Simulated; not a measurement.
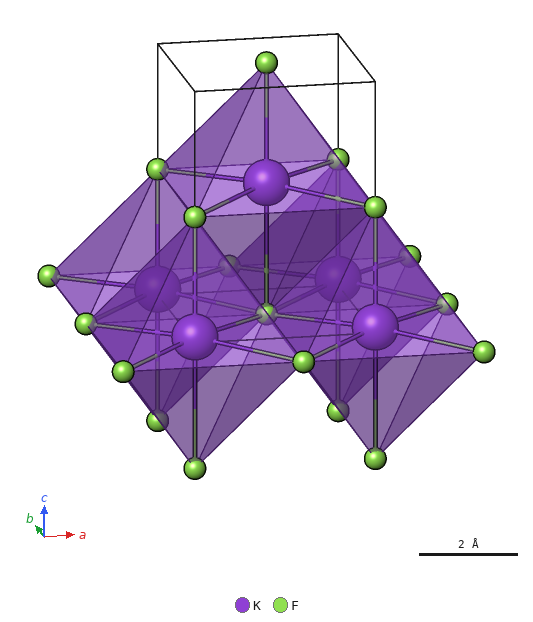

Figure 1. The input geometry (polyhedral view of the cell 2 times as large as that of the calculation, set on its symmetry axes, seen slightly off an axis; polyhedra are completed across the faces of the cell). An atom can appear more than once, as a periodic image.

Run report: KF, single-point calculation

System: KF (2 atoms in the cell).
Method: DFT r2SCAN, scalar-relativistic, plane waves, PAW, no spin polarisation.

The structure derives from an entry of the Crystallography Open Database. It belongs to a series of runs on one base structure; here: all K atoms moved +0.125 Å, as atom 1 along Cartesian [1 0 0]. Figures and captions count atoms from 1; the log counts them from 0 in places.

Input
```yaml
crystal:
  lattice:
    - [0.0, 2.6735, 2.6735]
    - [2.6735, 0.0, 2.6735]
    - [2.6735, 2.6735, 0.0]
  atoms:
    - { symbol: K, position: [-0.0233775949, 0.0233775949, 0.0233775949] }
    - { symbol: F, position: [0.5, 0.5, 0.5] }
basis:
  ecutwfc: 500
kpoints:
  mp_grid: { grid: [8, 8, 8] }
hamiltonian:
  xc: r2scan
scf:
  occupations: { method: gaussian, width: 0.05 }
output:
  forces: true
  stress: true
  eigenvalues: true
  write_density: true
  write_potential: true
  elf: true
  volumetric_format: npy
```

Command:
```bash
dft run input.yaml --threads 1 --pin off --max-ram 2560MiB --backend cpu --events-out ev --progress --plain --runs-dir out
```

Log
```
Engine: dft, aarch64-unknown-linux-gnu
Pseudopotentials: kind: paw
Pseudopotential: K, paw, valence charge 9, recommended cutoff 500 eV (meta_gga), K.paw
Pseudopotential: F, paw, valence charge 7, recommended cutoff 500 eV (meta_gga), F.paw
Functional definition: r2SCAN
  parameter k0 = 0.174
  parameter k1 = 0.065
  parameter a1 = 4.9479
  exchange = r2scan_x(k0 = k0, k1 = k1, a1 = a1)
  correlation = r2scan_c
Crystal: 2 atoms, lattice volume = 38.218 Å³
Basis set: ecut = 500 eV, 941 PW (Γ), exchange–correlation on 120×120×120 points (64 copies of the dense FFT grid, shifted against one another)
Bands: 12, of which v1, the nominal top of the filled ones, is band 8 counted from 1 (7 counted from 0)
Symmetry: 8 space group operations
Space group: I4mm (ITA 107), of the structure as read, at distance tolerance 3.4e-5 Å
k-points: 59 of 512 (time reversal used)
Non-local potential: K, projectors of the file, l = 0: 3, l = 1: 2, l = 2: 2
Non-local potential: F, projectors of the file, l = 0: 2, l = 1: 2, l = 2: 1
PAW form: soft (Blöchl's): semilocal exchange-correlation on the pseudo side does not see the compensation charge
PAW frozen core: K, regenerated for the run's functional (the file was generated under x = pbe(κ = 0.804, μ = 0.2195149727645171), c = pbe(β = 0.06672455060314922))
PAW frozen core: F, regenerated for the run's functional (the file was generated under x = pbe(κ = 0.804, μ = 0.2195149727645171), c = pbe(β = 0.06672455060314922))
PAW one-centre angular grid: K, 302 points (default); XC on 160 Gauss nodes
PAW one-centre angular grid: F, 302 points (default); XC on 160 Gauss nodes
Initial density: superposition of atomic densities (neutral atoms: chi_scale 0, normalization atom), corrected by the library's trained network
Initial wavefunctions: pseudopotential atomic-orbital guess
Functional: x = r2scan, c = r2scan; τ floored in thin density (d = 2e-4 eV/Å³)
SCF iter   1: F=—  HF=-2355.137839 eV  |F-HF|=—  |Δ(HF+E_count)|=         —  Δρ=7.45e-3  dr2=1.97e-2  dr2_τ=2.73e-2  ethr=1.77e-3  ⟨swp⟩=6.0  Hψ=4699  notcnv=0
preconditioner: auto → none  [insulator: Δε(μ)=7.139 eV  Ē_g=18.782 eV  σ=0.050 eV  W_gap=1.00  n_scr=14 (ndim 8)  ℏωp=22.5 eV  f_vac=0.130  D(μ)=0.00/eV (n_scr^D=0)  ε∞_Penn≈2.4]
SCF iter   2: F=—  HF=-2355.178407 eV  |F-HF|=—  |Δ(HF+E_count)|=   4.06e-2  Δρ=5.34e-3  dr2=3.96e-3  dr2_τ=8.97e-4  ethr=1.23e-4  ⟨swp⟩=2.6  Hψ=1877  notcnv=0
SCF iter   3: F=—  HF=-2355.177475 eV  |F-HF|=—  |Δ(HF+E_count)|=   9.32e-4  Δρ=1.52e-3  dr2=3.19e-4  dr2_τ=6.06e-5  ethr=2.48e-5  ⟨swp⟩=2.0  Hψ=1248  notcnv=0
SCF iter   4: F=—  HF=-2355.177446 eV  |F-HF|=—  |Δ(HF+E_count)|=   2.90e-5  Δρ=2.19e-4  dr2=4.49e-6  dr2_τ=2.01e-6  ethr=1.99e-6  ⟨swp⟩=2.0  Hψ=1013  notcnv=0
SCF iter   5: F=—  HF=-2355.177450 eV  |F-HF|=—  |Δ(HF+E_count)|=   3.74e-6  Δρ=3.86e-5  dr2=2.64e-7  dr2_τ=8.58e-8  ethr=2.81e-8  ⟨swp⟩=2.3  Hψ=1158  notcnv=0
SCF iter   6: F=-2355.177450 eV  HF=-2355.177450 eV  |F-HF|=7.36e-9  |Δ(HF+E_count)|=   7.12e-8  Δρ=9.06e-6  dr2=1.08e-8  dr2_τ=2.77e-9  ethr=6.25e-10  ⟨swp⟩=8.1  Hψ=4906  notcnv=0
SCF 1 converged in 6 iterations: F = -2355.177450 eV  dr2 = 1.08e-8
  greatest PAW one-centre occupation: 0.989 electrons in one spin orbital (limit 2), on the K atom at site 0 (counted from 0), in its partial waves of l = 0
SCF converged after 6 iterations
Free energy (F): -2355.177450 eV
Harris-Foulkes:  -2355.177450 eV  (|F-HF|=7.36e-9)
Internal energy: -2355.177450 eV  (E = F + TS)
E sigma→0 (E₀):  -2355.177450 eV
Fermi energy:    4.307143 eV
--- Per-component energies (eV) ---
  E_band       = -139.048298
  E_kinetic    = 463.658807
  E_local      = -1114.894278  (includes V_loc(G=0)·N_el)
  E_nonlocal   = 85.236539
  E_hartree    = 402.942091
  E_xc         = -214.555628
  E_vxc        = -304.713624  (∫ρ·V_xc dr)
  E_paw        = -990.668469  (= ΣΔE_a)
  E_vpaw       = -94.223829  (= ΣTr[D̂ρ^β])
  E_aug_tail   = 0.000994  (compensation charges beyond the density's cutoff)
  E_vtau       = 20.003643  (kinetic-family band-sum trace: ∫τ·v_τ [+ j·A + Jᵃ·Aᵃ] dr)
  E_ewald      = -986.669930
  E_core_change = -0.227577  (= ΣΔE_core)
  E_smearing   = -0.000000  (= −TS)
  E_closure    = 0.000000  (closes the sum)
  Σ components = -2355.177450   (vs F -2355.177450, Δ=0.00e0)
--- Forces (eV/Å), atoms counted from 1 ---
  atom   1  K     -0.21811759    -0.00000000     0.00000000
  atom   2  F      0.21809295     0.00000000     0.00000000
  max |Σ_I F_I| component: 2.46e-5 eV/Å
--- Stress (GPa, compression-positive) ---
        0.258431       0.000000       0.000000
        0.000000      -0.592878       0.000000
        0.000000       0.000000      -0.592878
  P = ⅓ Tr σ = -0.3091 GPa (-3.091 kbar)
--- Band table (eV; the first three rows and the last of 59) ---
  k-point 0: bands = ["-26.1358", "-18.8918", "-8.6188", "-8.6183", "-8.6183", "0.8893", "0.8893", "0.8960", "7.7183", "12.3639", "12.3883", "12.3883"]
  k-point 1: bands = ["-26.1219", "-18.9045", "-8.6610", "-8.6238", "-8.6230", "0.7573", "0.8402", "0.8489", "8.1491", "12.0699", "12.5838", "12.5943"]
  k-point 2: bands = ["-26.0882", "-18.9355", "-8.7586", "-8.6375", "-8.6368", "0.4785", "0.7239", "0.7323", "9.2247", "11.6513", "13.1033", "13.1096"]
  k-point 58: bands = ["-26.0169", "-18.9399", "-9.0030", "-9.0030", "-8.7041", "0.5147", "0.7380", "0.7380", "11.2629", "11.2629", "12.9760", "15.2794"]
```

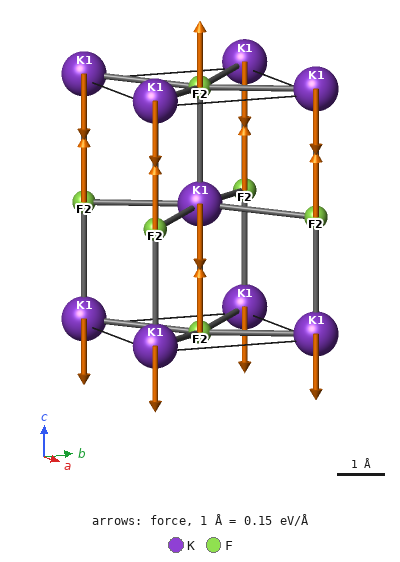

Figure 2. Forces on the atoms as orange arrows (ball-and-stick view of the cell 2 times as large as that of the calculation, set on its symmetry axes, seen slightly off an axis; atoms are numbered from 1 in the order of the input). The largest act on K1 (0.22 eV/Å); F2 (0.22 eV/Å). The geometry is not a stationary point of this energy.

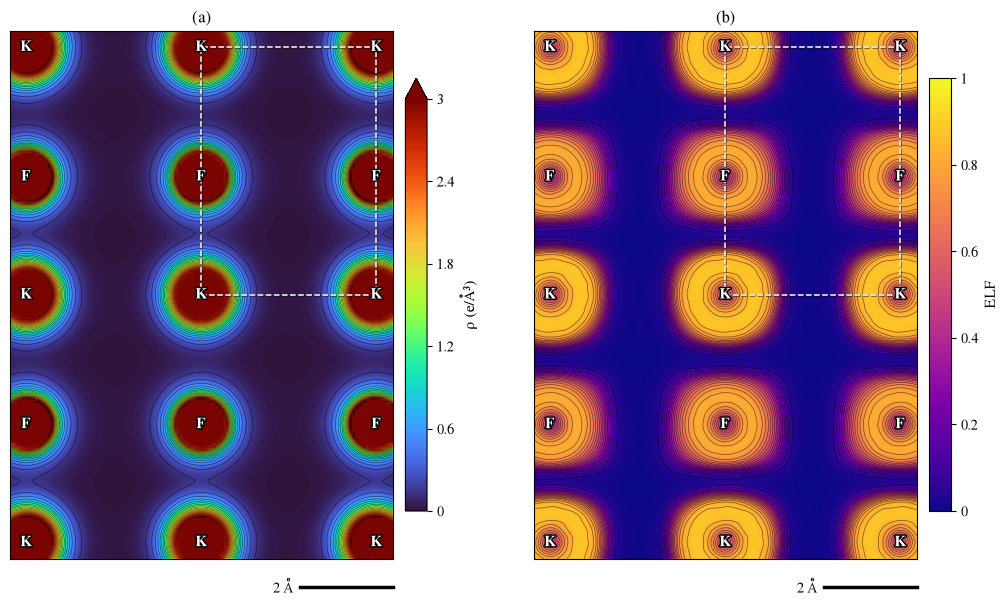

Figure 3. (a) valence pseudo-density; (b) electron localisation function on the (010) plane of the conventional cell. K–F (2.80 Å): ρ is about 0.09 e/Å³ halfway; the ELF is about 0 at the midpoint (two separate closed shells). Away from the nuclei the density in this plane falls to 0.007 e/Å³ at its lowest. The strong features right at K lie inside the PAW spheres (semicore, d or f shells) and say nothing about bonding. The fields are those of the smooth PAW valence density.

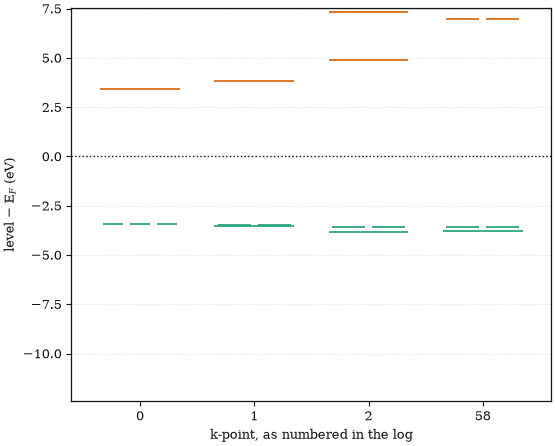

Figure 4. Kohn–Sham levels near the Fermi level (dotted) at the few k-points that the log prints; levels within 0.02 eV of each other stand side by side. Among these points the highest filled and lowest empty levels are 6.82 eV apart, which is the gap on the mesh.

Summary

```csv
quantity,value
outcome,converged
space group (tolerance 0.01 Å),I4mm (107)
electrons treated,16
free energy,−2355.1774 eV
Fermi energy,4.307 eV
gap on the k-point mesh,6.82 eV
pressure,−0.31 GPa
largest force (length of the vector),0.218 eV/Å
hardware,"1 thread of Arm Neoverse V1, 24 GiB of memory available, shared host"
wall time,8 s
peak memory,0.41 GiB
```
